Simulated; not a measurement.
A periodic structure is given below.

```cif
data_structure
_symmetry_space_group_name_H-M 'P 1'
_symmetry_Int_Tables_number 1
_cell_length_a 5.4698
_cell_length_b 5.4698
_cell_length_c 5.4698
_cell_angle_alpha 90.000
_cell_angle_beta 90.000
_cell_angle_gamma 90.000
_cell_volume 163.65
loop_
_atom_site_label
_atom_site_type_symbol
_atom_site_fract_x
_atom_site_fract_y
_atom_site_fract_z
_atom_site_occupancy
Si1 Si 0.98624 0.49763 0.02762 1
Si2 Si 0.98745 0.99750 0.49408 1
Si3 Si 0.49719 0.49292 0.50922 1
Si4 Si 0.76081 0.27966 0.27631 1
Si5 Si 0.24095 0.74935 0.28184 1
Si6 Si 0.25852 0.24891 0.76414 1
Si7 Si 0.72852 0.75269 0.70832 1
Si8 Si 0.51576 0.00075 0.98244 1
```

**Say what kind of structure these coordinates give.**

The element is silicon. Its symmetry is the lowest possible, P1. It is a distorted form of a face-centred cubic structure, space group Fd-3m (No. 227) within 0.60 Å: diamond. The cell holds eight atoms.

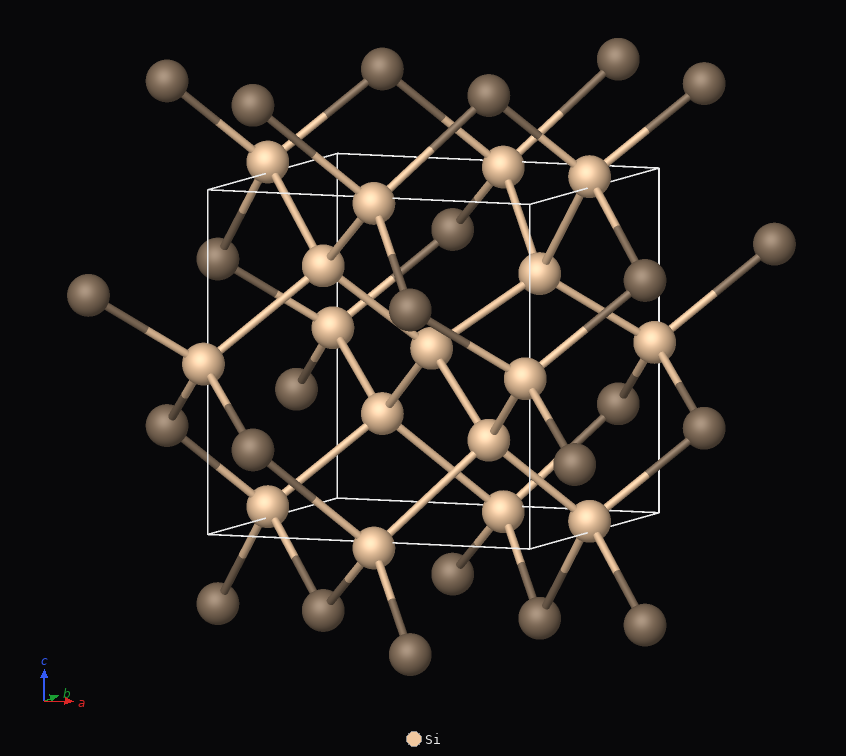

Crystal structure, ball-and-stick style, seen slightly off an axis. One unit cell is framed, with atoms on its boundary repeated. Bonds that leave the box are completed with the atoms at their other ends, in fainter colours. Colours: silicon light orange.

The structure comes from a measured structure from the Crystallography Open Database. The cell was then strained or its atoms displaced on purpose. A calculation with the program used it as input.

At this level of theory the cell isn't at rest (force components up to 2.8 eV/Å), so its distances can differ from those at equilibrium, the more so the softer the solid.

The PBE single point behind this (8 atoms in its input) needed 36 s of wall time on one thread of Arm Neoverse V2, with a peak memory of 0.58 GiB. Launch command: `dft run input.yaml --threads 1 --pin off --max-ram 2560MiB --backend cpu --events-out ev --progress --plain --runs-dir out`. The host was shared with other jobs. The program was a development build.
